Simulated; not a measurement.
Single-point calculation of Cu$_{2}$O

The run: single-point calculation of Cu$_{2}$O (Pn-3m, 12 atoms in the cell). Method and program: DFT PBE+U, scalar-relativistic, plane waves, PAW, Ueff = 4 eV on Cu d, no spin polarisation.

The structure derives from an entry of the Crystallography Open Database. It belongs to a series of runs on one base structure; here: band edges sought over the zone. Figures and captions count atoms from 1; the log counts them from 0 in places.

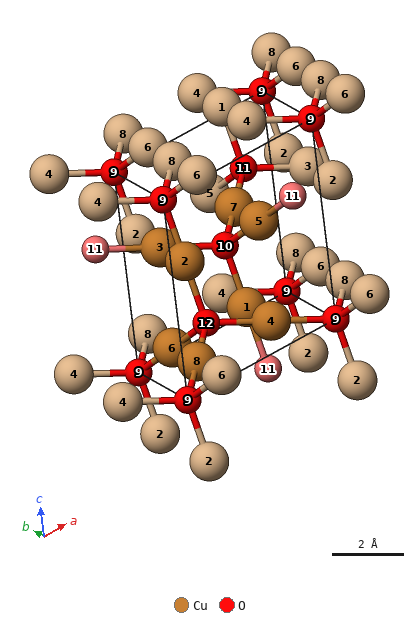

*The structure (ball-and-stick view of the cell of the calculation, seen slightly off an axis; neighbours outside the cell are drawn fainter; atoms are numbered from 1 in the order of the input). An atom can appear more than once, as a periodic image.*

Near neighbours in the periodic cell (some may lie outside the picture): Cu has 2 O at 1.88 Å; O has 4 Cu at 1.88 Å.

Results in brief:

- outcome: converged
- space group (tolerance 0.01 Å): Pn-3m (224)
- electrons treated: 176
- free energy: −55261.7217 eV
- Fermi energy: 9.777 eV
- gap on the k-point mesh: 0.68 eV
- gap on the band path: 0.68 eV
- pressure: 0.00 GPa
- largest force (length of the vector): under 0.001 eV/Å
- hardware: 2 threads of Oxide Virtual Turin-like (Zen 5), 32 GiB of memory available, shared host
- wall time: 23 s (CPU time 43 s)
- peak memory: 0.93 GiB

The input:
```yaml
crystal:
  lattice:
    - [-4.3313828909, 4.3313828909, 0.0]
    - [0.0, 4.3313828909, -4.3313828909]
    - [-4.3313828909, 0.0, -4.3313828909]
  atoms:
    - { symbol: Cu, position: [0.625, 0.625, 0.125] }
    - { symbol: Cu, position: [0.125, 0.125, 0.625] }
    - { symbol: Cu, position: [0.125, 0.625, 0.625] }
    - { symbol: Cu, position: [0.625, 0.125, 0.125] }
    - { symbol: Cu, position: [0.625, 0.125, 0.625] }
    - { symbol: Cu, position: [0.125, 0.625, 0.125] }
    - { symbol: Cu, position: [0.625, 0.625, 0.625] }
    - { symbol: Cu, position: [0.125, 0.125, 0.125] }
    - { symbol: O, position: [0.0, 0.0, 0.0] }
    - { symbol: O, position: [0.5, 0.5, 0.5] }
    - { symbol: O, position: [0.75, 0.75, 0.75] }
    - { symbol: O, position: [0.25, 0.25, 0.25] }
basis:
  ecutwfc: 420
kpoints:
  mp_grid: { grid: [8, 8, 8] }
  band_path: { path: [VBM, CBM], npoints: 2 }
hamiltonian:
  xc: pbe
  hubbard: { sites: [{ species: Cu, l: d, u_eff: 4.0 }] }
scf:
  occupations: { method: gaussian, width: 0.1 }
output:
  forces: true
  stress: true
  eigenvalues: true
checkpoint:
  read: start.run
  write: ck
  compress: false
  write_wavefunctions: false
  write_every: 100000
```

Launched with:
```bash
dft run input.yaml --threads 2 --pin off --max-ram 5120MiB --backend cpu --events-out ev --progress --plain --runs-dir out
```

What the program printed:
```
Cu: projections on atomic orbitals take those of the free atom [Ne] 3s2 3p6 3d10 4s1, of charge +0.00 (hamiltonian.pseudopotentials.projection_atoms); the dataset's partial waves leave at most 2.0e-6 of an orbital's norm unspanned inside its sphere
O: projections on atomic orbitals take those of the free atom [He] 2s2 2p4, of charge +0.00 (hamiltonian.pseudopotentials.projection_atoms); the dataset's partial waves leave at most 1.9e-8 of an orbital's norm unspanned inside its sphere
Engine: dft, x86_64-unknown-linux-gnu
Pseudopotentials: kind: paw
Pseudopotential: Cu, paw, valence charge 19, recommended cutoff 420 eV (normal), Cu.paw
Pseudopotential: O, paw, valence charge 6, recommended cutoff 420 eV (normal), O.paw
Functional definition: PBE
  parameter kappa = 0.804
  parameter beta = 0.06672455060314922
  exchange = pbe_x(kappa = kappa, mu = beta*pi^2/3)
  correlation = pbe_c(beta = beta)
Crystal: 12 atoms, lattice volume = 162.521 Å³
Basis set: ecut = 420 eV, 3143 PW (Γ), exchange–correlation on 90×90×90 points (8 copies of the dense FFT grid, shifted against one another)
Bands: 106, of which v1, the nominal top of the filled ones, is band 88 counted from 1 (87 counted from 0)
Symmetry: 96 space group operations
Space group: Pn-3m (ITA 224), of the structure as read, at distance tolerance 5.5e-5 Å
k-points: 29 of 512
Non-local potential: Cu, projectors of the file, l = 0: 3, l = 1: 2, l = 2: 3, l = 3: 1
Non-local potential: O, projectors of the file, l = 0: 2, l = 1: 2, l = 2: 1
PAW form: soft (Blöchl's): semilocal exchange-correlation on the pseudo side does not see the compensation charge
PAW one-centre angular grid: Cu, 590 points (default); XC on 64 Gauss nodes
PAW one-centre angular grid: O, 110 points (default); XC on 64 Gauss nodes
Initial density: read from a saved state, or passed on in memory by an earlier SCF of this step, an earlier step, the calling program or the single point that the run made first
Initial wavefunctions: pseudopotential atomic-orbital guess
Functional: x = pbe(κ = 0.804, μ = 0.2195149727645171), c = pbe(β = 0.06672455060314922)
iter 1 solved again at ethr=1.36e-7 eV; its pass at ethr=3.10e-3 eV (dr2=2.39e-4 eV) is discarded
SCF iter   1: F=—  HF=-55261.721535 eV  |F-HF|=—  |Δ(HF+E_count)|=         —  Δρ=7.73e-7  dr2=7.70e-10  ethr=1.36e-7  ⟨swp⟩=3.2  Hψ=17727  notcnv=0
eigensolver tolerance schedule: the retry pair's looser diagonalisation over-reported the residual by 310038.10 of it (diagonalisation noise at an unbounded share of the residual, at the tolerance the schedule requests for it); recorded, not acted on — ethr = c·dr2/N_el stays at c = 1.0e-1
preconditioner: auto → Resta (q_TF=auto, 2.765 Å⁻¹)  ε∞=9.3  [insulator: Δε(μ)=0.680 eV  Ē_g=10.702 eV  σ=0.100 eV  W_gap=1.00  n_scr=58 (ndim 8)  ℏωp=30.8 eV  f_vac=0.030  D(μ)=0.00/eV (n_scr^D=0)  ε∞_Penn≈9.3]
SCF iter   2: F=—  HF=-55261.721680 eV  |F-HF|=—  |Δ(HF+E_count)|=   1.44e-4  Δρ=5.72e-7  dr2=3.70e-10  ethr=1.00e-12  ⟨swp⟩=7.0  Hψ=12952  notcnv=0
SCF iter   3: F=-55261.721680 eV  HF=-55261.721680 eV  |F-HF|=2.18e-11  |Δ(HF+E_count)|=  1.02e-10  Δρ=1.82e-7  dr2=5.01e-11  ethr=1.00e-12  ⟨swp⟩=1.1  Hψ=6287  notcnv=0
SCF 1 converged in 3 iterations: F = -55261.721680 eV  dr2 = 5.01e-11
  greatest PAW one-centre occupation: 1.000 electrons in one spin orbital (limit 2), on the Cu atom at site 5 (counted from 0), in its partial waves of l = 0
NSCF: frozen V_eff on 16 k-points
NSCF: frozen V_eff on 16 k-points
NSCF: frozen V_eff on 8 k-points
NSCF: frozen V_eff on 2 k-points
NSCF: frozen V_eff on 2 k-points
NSCF: frozen V_eff on 2 k-points
NSCF: frozen V_eff on 2 k-points
NSCF: frozen V_eff on 3 k-points
SCF converged after 3 iterations
Free energy (F): -55261.721680 eV
Harris-Foulkes:  -55261.721680 eV  (|F-HF|=2.18e-11)
Internal energy: -55261.721680 eV  (E = F + TS)
E sigma→0 (E₀):  -55261.721680 eV
Fermi energy:    9.776534 eV
--- Per-component energies (eV) ---
  E_band       = -3862.575323
  E_kinetic    = 3091.475973
  E_local      = -40274.067818  (includes V_loc(G=0)·N_el)
  E_nonlocal   = 3393.337911
  E_hartree    = 17612.703578
  E_xc         = -992.318358
  E_vxc        = -1275.197167  (∫ρ·V_xc dr)
  E_hubbard    = 3.744899  (on-site DFT+U / exact-exchange correction)
  E_vhub       = -148.341228  (the Hubbard potential's part of the band-sum identity)
  E_paw        = -13999.869426  (= ΣΔE_a)
  E_vpaw       = -3875.201294  (= ΣTr[D̂ρ^β])
  E_aug_tail   = 0.011698  (compensation charges beyond the density's cutoff)
  E_ewald      = -24096.740138
  E_smearing   = -0.000000  (= −TS)
  E_closure    = -0.000000  (closes the sum)
  Σ components = -55261.721680   (vs F -55261.721680, Δ=0.00e0)
--- Forces (eV/Å), atoms counted from 1 ---
  atom   1  Cu     0.00000000    -0.00000000    -0.00000000
  atom   2  Cu     0.00000000     0.00000000     0.00000000
  atom   3  Cu    -0.00000000    -0.00000000     0.00000000
  atom   4  Cu    -0.00000000    -0.00000000    -0.00000000
  atom   5  Cu    -0.00000000     0.00000000     0.00000000
  atom   6  Cu    -0.00000000     0.00000000    -0.00000000
  atom   7  Cu    -0.00000000     0.00000000    -0.00000000
  atom   8  Cu    -0.00000000     0.00000000     0.00000000
  atom   9  O      0.00000000    -0.00000000    -0.00000000
  atom  10  O      0.00000000     0.00000000     0.00000000
  atom  11  O     -0.00000000    -0.00000000     0.00000000
  atom  12  O     -0.00000000    -0.00000000     0.00000000
  max |Σ_I F_I| component: 1.50e-17 eV/Å
--- Stress (GPa, compression-positive) ---
        0.004333      -0.000000       0.000000
        0.000000       0.004333      -0.000000
       -0.000000      -0.000000       0.004333
  P = ⅓ Tr σ = 0.0043 GPa (0.043 kbar)
--- Band table (eV; the first three rows and the last of 29) ---
  k-point 0: bands = ["-101.2640", "-101.2640", "-101.2640", "-101.2637", "-101.2633", "-101.2627", "-101.2627", "-101.2627", "-58.7440", "-58.7435", "-58.7321", "-58.7321", "-58.7321", "-58.7320", "-58.7320", "-58.7320", "-58.6445", "-58.6445", "-58.6439", "-58.6439", "-58.6439", "-58.6384", "-58.6384", "-58.6384", "-58.6359", "-58.6359", "-58.6358", "-58.6358", "-58.6358", "-58.6355", "-58.6355", "-58.6355", "-9.7386", "-9.6134", "-9.0483", "-8.9801", "2.7673", "2.7673", "2.7673", "2.9227", "2.9227", "2.9227", "4.7750", "4.7750", "4.7750", "5.1038", "5.5951", "5.5951", "5.5951", "5.7124", "5.7124", "5.7982", "5.7982", "5.7982", "5.9935", "5.9935", "5.9935", "6.2380", "6.2380", "6.3935", "6.3935", "6.3935", "6.6960", "6.6960", "6.8608", "6.8608", "6.8608", "6.8833", "6.8833", "6.8833", "6.9656", "6.9656", "6.9656", "6.9752", "6.9752", "6.9752", "7.0376", "7.0376", "7.0944", "7.0944", "7.0944", "8.3113", "8.7635", "8.7635", "8.7635", "9.4260", "9.4260", "9.4260", "10.1056", "11.5517", "11.5517", "12.6644", "12.6644", "12.6644", "14.8104", "14.8104", "14.8104", "17.0990", "17.3817", "17.7936", "17.7936", "17.7936", "19.3057", "19.3057", "19.3057", "20.3972"]
  k-point 1: bands = ["-101.2639", "-101.2639", "-101.2639", "-101.2636", "-101.2632", "-101.2627", "-101.2627", "-101.2627", "-58.7437", "-58.7432", "-58.7324", "-58.7324", "-58.7321", "-58.7321", "-58.7320", "-58.7320", "-58.6444", "-58.6444", "-58.6438", "-58.6438", "-58.6436", "-58.6385", "-58.6385", "-58.6383", "-58.6361", "-58.6361", "-58.6359", "-58.6359", "-58.6358", "-58.6358", "-58.6356", "-58.6356", "-9.7180", "-9.5998", "-9.0674", "-9.0026", "2.7891", "2.7891", "2.8581", "2.9423", "2.9423", "2.9494", "4.7064", "4.7064", "4.7123", "4.9927", "5.3587", "5.3587", "5.4064", "5.8138", "5.8138", "5.8169", "5.8290", "5.8290", "6.0785", "6.0785", "6.1585", "6.2726", "6.2726", "6.3942", "6.3942", "6.4154", "6.7009", "6.7009", "6.8551", "6.8551", "6.8593", "6.8907", "6.8907", "6.9551", "6.9767", "6.9844", "7.0026", "7.0026", "7.0096", "7.0096", "7.0346", "7.0346", "7.0663", "7.0663", "7.0750", "8.3506", "8.6379", "8.7326", "8.7326", "9.2276", "9.2276", "9.3956", "10.2324", "11.8273", "11.8273", "12.6153", "12.7621", "12.7621", "14.5521", "14.8054", "14.8054", "17.3286", "17.5303", "17.7047", "17.8534", "17.8534", "18.6982", "18.6982", "19.4311", "20.8447"]
  k-point 2: bands = ["-101.2636", "-101.2635", "-101.2635", "-101.2633", "-101.2631", "-101.2627", "-101.2627", "-101.2627", "-58.7428", "-58.7424", "-58.7333", "-58.7333", "-58.7321", "-58.7321", "-58.7320", "-58.7320", "-58.6439", "-58.6439", "-58.6435", "-58.6435", "-58.6428", "-58.6387", "-58.6387", "-58.6380", "-58.6368", "-58.6368", "-58.6368", "-58.6362", "-58.6358", "-58.6358", "-58.6356", "-58.6356", "-9.6608", "-9.5633", "-9.1182", "-9.0628", "2.8493", "2.8493", "2.9880", "2.9880", "3.0447", "3.1137", "4.5217", "4.5387", "4.5706", "4.5706", "5.0346", "5.0346", "5.4666", "5.8411", "5.8849", "5.8849", "5.9088", "5.9088", "6.2197", "6.2197", "6.2674", "6.3351", "6.3351", "6.3969", "6.3969", "6.4785", "6.6863", "6.6863", "6.8111", "6.8111", "6.8277", "6.8501", "6.8501", "6.9100", "6.9810", "6.9830", "6.9830", "6.9839", "6.9839", "7.0367", "7.1491", "7.1491", "7.1872", "7.1872", "7.2122", "8.2678", "8.5334", "8.6527", "8.6527", "8.8692", "8.8692", "9.3053", "10.5853", "12.3885", "12.3885", "12.4707", "13.0066", "13.0066", "14.1851", "14.8293", "14.8293", "16.4047", "17.4670", "17.4670", "18.2177", "18.2177", "18.4158", "18.6116", "19.8001", "21.6456"]
  k-point 28: bands = ["-101.2630", "-101.2630", "-101.2630", "-101.2630", "-101.2625", "-101.2625", "-101.2625", "-101.2625", "-58.7380", "-58.7380", "-58.7380", "-58.7380", "-58.7320", "-58.7320", "-58.7320", "-58.7320", "-58.6417", "-58.6417", "-58.6417", "-58.6417", "-58.6406", "-58.6406", "-58.6406", "-58.6406", "-58.6374", "-58.6374", "-58.6374", "-58.6374", "-58.6363", "-58.6363", "-58.6363", "-58.6363", "-9.3610", "-9.3610", "-9.3610", "-9.3610", "3.1137", "3.1137", "3.1137", "3.1137", "3.8110", "3.8110", "3.8110", "3.8110", "4.2310", "4.2310", "4.2310", "4.2310", "6.1148", "6.1148", "6.1148", "6.1148", "6.1832", "6.1832", "6.1832", "6.1832", "6.3851", "6.3851", "6.3851", "6.3851", "6.4457", "6.4457", "6.4457", "6.4457", "6.7004", "6.7004", "6.7004", "6.7004", "6.8267", "6.8267", "6.8267", "6.8267", "6.9034", "6.9034", "6.9034", "6.9034", "7.4170", "7.4170", "7.4170", "7.4170", "7.9443", "7.9443", "7.9443", "7.9443", "8.9108", "8.9108", "8.9108", "8.9108", "12.1405", "12.1405", "12.1405", "12.1405", "13.9995", "13.9995", "13.9995", "13.9995", "17.1577", "17.1577", "17.1577", "17.1577", "17.5175", "17.5175", "17.5175", "17.5175", "21.3327", "21.3327"]
Occupation matrices written to [file]
```
